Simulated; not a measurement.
## What a change does: single-point calculation on AlN

System: AlN (F-43m, 2 atoms in the cell).
Method of run 1: DFT PBE, scalar-relativistic, plane waves, PAW, no spin polarisation.

The structure derives from a Materials Project entry. Text and figures count atoms from 1; the logs count them from 0 in places.

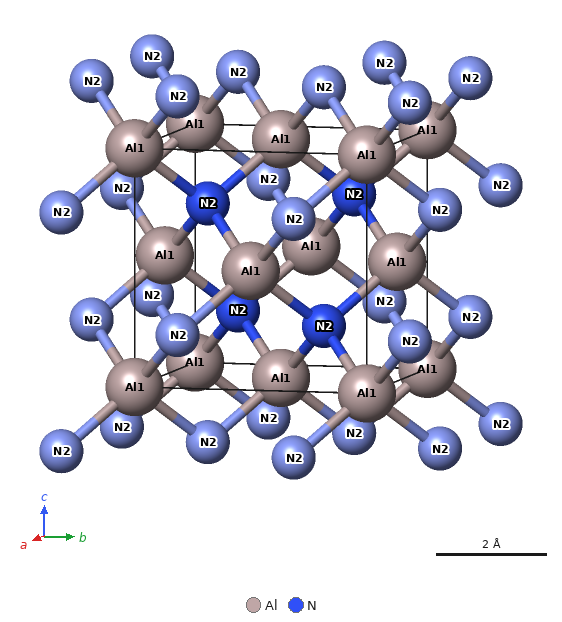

Fig. 1: The input geometry (ball-and-stick view of the cell 4 times as large as that of the calculation, set on its symmetry axes, seen slightly off an axis; neighbours outside the cell are drawn fainter; atoms are numbered from 1 in the order of the input). An atom can appear more than once, as a periodic image. Near neighbours in the periodic cell (some may lie outside the picture): Al has 4 N at 1.91 Å; N has 4 Al at 1.91 Å.

## The input, run 1
```yaml
crystal:
  lattice:
    - [0.0, 2.2015871043, 2.2015871043]
    - [2.2015871043, 0.0, 2.2015871043]
    - [2.2015871043, 2.2015871043, 0.0]
  atoms:
    - { symbol: Al, position: [0.0, 0.0, 0.0] }
    - { symbol: "N", position: [0.75, 0.75, 0.75] }
basis:
  ecutwfc: 420
kpoints:
  mp_grid: { grid: [8, 8, 8] }
hamiltonian:
  xc: pbe
scf:
  occupations: { method: gaussian, width: 0.05 }
output:
  forces: true
  stress: true
  eigenvalues: true
```

Launched with:
```bash
dft run input.yaml --threads 2 --pin off --max-ram 5120MiB --backend cpu --events-out ev --progress --plain --runs-dir out
```

Hardware: 2 threads of Intel Xeon (Granite Rapids), 32 GiB of memory available, shared host.

## Output, shortened to warnings, some set-up lines, iterations and results (run 1)
```
Basis set: ecut = 420 eV, 411 PW (Γ), exchange–correlation on 48×48×48 points (8 copies of the dense FFT grid, shifted against one another)
Symmetry: 24 space group operations
k-points: 29 of 512 (time reversal used)
Initial density: superposition of atomic densities (neutral atoms: chi_scale 0, normalization atom), corrected by the library's trained network
[...]
SCF iter   1: F=—  HF=-924.210737 eV  |F-HF|=—  |Δ(HF+E_count)|=         —  Δρ=7.12e-4  dr2=3.82e-5  ethr=1.77e-3  ⟨swp⟩=4.8  Hψ=1695  notcnv=0
SCF iter   2: F=—  HF=-924.210893 eV  |F-HF|=—  |Δ(HF+E_count)|=   1.55e-4  Δρ=3.40e-4  dr2=9.12e-6  ethr=4.78e-7  ⟨swp⟩=2.6  Hψ=580  notcnv=0
SCF iter   3: F=—  HF=-924.210927 eV  |F-HF|=—  |Δ(HF+E_count)|=   3.42e-5  Δρ=1.82e-4  dr2=4.61e-6  ethr=1.14e-7  ⟨swp⟩=2.1  Hψ=347  notcnv=0
SCF iter   4: F=-924.210929 eV  HF=-924.210928 eV  |F-HF|=1.34e-7  |Δ(HF+E_count)|=   1.61e-6  Δρ=2.34e-5  dr2=3.74e-8  ethr=5.76e-8  ⟨swp⟩=2.5  Hψ=337  notcnv=0
SCF iter   5: F=-924.210929 eV  HF=-924.210929 eV  |F-HF|=1.83e-9  |Δ(HF+E_count)|=   1.42e-7  Δρ=3.16e-6  dr2=7.99e-10  ethr=4.67e-10  ⟨swp⟩=2.1  Hψ=335  notcnv=0
SCF iter   6: F=-924.210929 eV  HF=-924.210929 eV  |F-HF|=1.13e-11  |Δ(HF+E_count)|=   2.10e-9  Δρ=2.59e-7  dr2=5.74e-12  ethr=9.99e-12  ⟨swp⟩=1.1  Hψ=696  notcnv=0
SCF 1 converged in 6 iterations: F = -924.210929 eV  dr2 = 5.74e-12
SCF converged after 6 iterations
Free energy (F): -924.210929 eV
Harris-Foulkes:  -924.210929 eV  (|F-HF|=1.13e-11)
Internal energy: -924.210929 eV  (E = F + TS)
E sigma→0 (E₀):  -924.210929 eV
Fermi energy:    8.377874 eV
--- Per-component energies (eV) ---
  E_band       = 13.740243
  E_kinetic    = 158.449937
  E_local      = -225.000202  (includes V_loc(G=0)·N_el)
  E_nonlocal   = 55.301859
  E_hartree    = 77.848366
  E_xc         = -101.543752
  E_vxc        = -107.579843  (∫ρ·V_xc dr)
  E_paw        = -595.033927  (= ΣΔE_a)
  E_vpaw       = -23.128344  (= ΣTr[D̂ρ^β])
  E_aug_tail   = 0.000097  (compensation charges beyond the density's cutoff)
  E_ewald      = -294.233307
  E_smearing   = -0.000000  (= −TS)
  E_closure    = 0.000000  (closes the sum)
  Σ components = -924.210929   (vs F -924.210929, Δ=0.00e0)
--- Forces (eV/Å), atoms counted from 1 ---
  atom   1  Al    -0.00000000     0.00000000     0.00000000
  atom   2  N      0.00000000    -0.00000000     0.00000000
  max |Σ_I F_I| component: 2.13e-16 eV/Å
--- Stress (GPa, compression-positive) ---
        0.005840      -0.000000      -0.000000
       -0.000000       0.005840       0.000000
       -0.000000       0.000000       0.005840
  P = ⅓ Tr σ = 0.0058 GPa (0.058 kbar)
```

Run 2 used a changed input.

## The two runs side by side

| quantity | run 1 | run 2 |
| --- | --- | --- |
| outcome | converged | converged |
| free energy per atom (eV) | −462.1055 | −462.0063 |
| gap on the mesh (eV) | 3.31 | 3.93 |
| pressure (GPa) | 0.01 | 0.33 |
| largest force (eV/Å) | 0.000 | 0.000 |
| SCF iterations | 6 | 6 |
| irreducible k-points | 29 | 4 |
| plane waves at Γ | 411 | 411 |

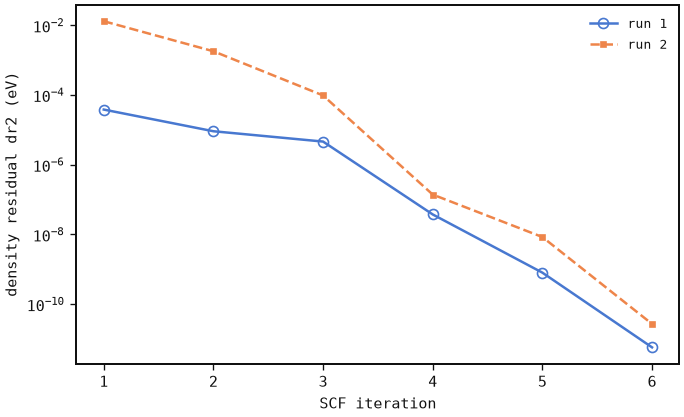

Fig. 2: Convergence of the two runs: density residual dr2 against the SCF iteration. Run 1 takes 6 iterations in all, and run 2 takes 6.

Which change of the input explains these differences?

The change (lines with − go, lines with + come):
```diff
-  mp_grid: { grid: [8, 8, 8] }
+  mp_grid: { grid: [3, 3, 3] }
```

The free energy of run 2 is 99.2 meV per atom higher, which measures how much it depends on this numerical setting. The gap on the mesh goes from 3.31 to 3.93 eV. The pressure goes from 0.01 to 0.33 GPa. The number of SCF iterations is the same. The irreducible k-points go from 29 to 4.

## Output, shortened to warnings, some set-up lines, iterations and results (run 2)
```
Basis set: ecut = 420 eV, 411 PW (Γ), exchange–correlation on 48×48×48 points (8 copies of the dense FFT grid, shifted against one another)
Symmetry: 24 space group operations
k-points: 4 of 27 (time reversal used)
Initial density: superposition of atomic densities (neutral atoms: chi_scale 0, normalization atom), corrected by the library's trained network
[...]
SCF iter   1: F=—  HF=-924.016002 eV  |F-HF|=—  |Δ(HF+E_count)|=         —  Δρ=7.25e-3  dr2=1.31e-2  ethr=1.77e-3  ⟨swp⟩=4.8  Hψ=233  notcnv=0
SCF iter   2: F=—  HF=-924.012916 eV  |F-HF|=—  |Δ(HF+E_count)|=   3.09e-3  Δρ=3.62e-3  dr2=1.80e-3  ethr=1.64e-4  ⟨swp⟩=2.8  Hψ=90  notcnv=0
SCF iter   3: F=—  HF=-924.012468 eV  |F-HF|=—  |Δ(HF+E_count)|=   4.48e-4  Δρ=9.40e-4  dr2=9.71e-5  ethr=2.25e-5  ⟨swp⟩=2.2  Hψ=46  notcnv=0
SCF iter   4: F=—  HF=-924.012568 eV  |F-HF|=—  |Δ(HF+E_count)|=   1.00e-4  Δρ=4.39e-5  dr2=1.39e-7  ethr=1.21e-6  ⟨swp⟩=2.0  Hψ=48  notcnv=0
SCF iter   5: F=-924.012568 eV  HF=-924.012568 eV  |F-HF|=1.31e-8  |Δ(HF+E_count)|=   7.91e-8  Δρ=1.12e-5  dr2=8.41e-9  ethr=1.74e-9  ⟨swp⟩=2.5  Hψ=50  notcnv=0
SCF iter   6: F=-924.012568 eV  HF=-924.012568 eV  |F-HF|=5.45e-11  |Δ(HF+E_count)|=   1.46e-8  Δρ=5.20e-7  dr2=2.70e-11  ethr=1.05e-10  ⟨swp⟩=1.0  Hψ=98  notcnv=0
SCF 1 converged in 6 iterations: F = -924.012568 eV  dr2 = 2.70e-11
SCF converged after 6 iterations
Free energy (F): -924.012568 eV
Harris-Foulkes:  -924.012568 eV  (|F-HF|=5.45e-11)
Internal energy: -924.012568 eV  (E = F + TS)
E sigma→0 (E₀):  -924.012568 eV
Fermi energy:    8.808096 eV
--- Per-component energies (eV) ---
  E_band       = 14.729817
  E_kinetic    = 159.325107
  E_local      = -226.111872  (includes V_loc(G=0)·N_el)
  E_nonlocal   = 55.048347
  E_hartree    = 78.665156
  E_xc         = -101.596855
  E_vxc        = -107.652953  (∫ρ·V_xc dr)
  E_paw        = -595.109242  (= ΣΔE_a)
  E_vpaw       = -23.209181  (= ΣTr[D̂ρ^β])
  E_aug_tail   = 0.000098  (compensation charges beyond the density's cutoff)
  E_ewald      = -294.233307
  E_smearing   = -0.000000  (= −TS)
  E_closure    = 0.000000  (closes the sum)
  Σ components = -924.012568   (vs F -924.012568, Δ=0.00e0)
--- Forces (eV/Å), atoms counted from 1 ---
  atom   1  Al    -0.00000000     0.00000000    -0.00000000
  atom   2  N      0.00000000    -0.00000000     0.00000000
  max |Σ_I F_I| component: 2.59e-16 eV/Å
--- Stress (GPa, compression-positive) ---
        0.329417       0.000000       0.000000
        0.000000       0.329417       0.000000
       -0.000000       0.000000       0.329417
  P = ⅓ Tr σ = 0.3294 GPa (3.294 kbar)
```

For run 2: These settings are looser than, or depart from, a standard set-up, so the numbers are not reference values for this system. The mesh needn't hold the band edges, so the true gap of this method can differ.
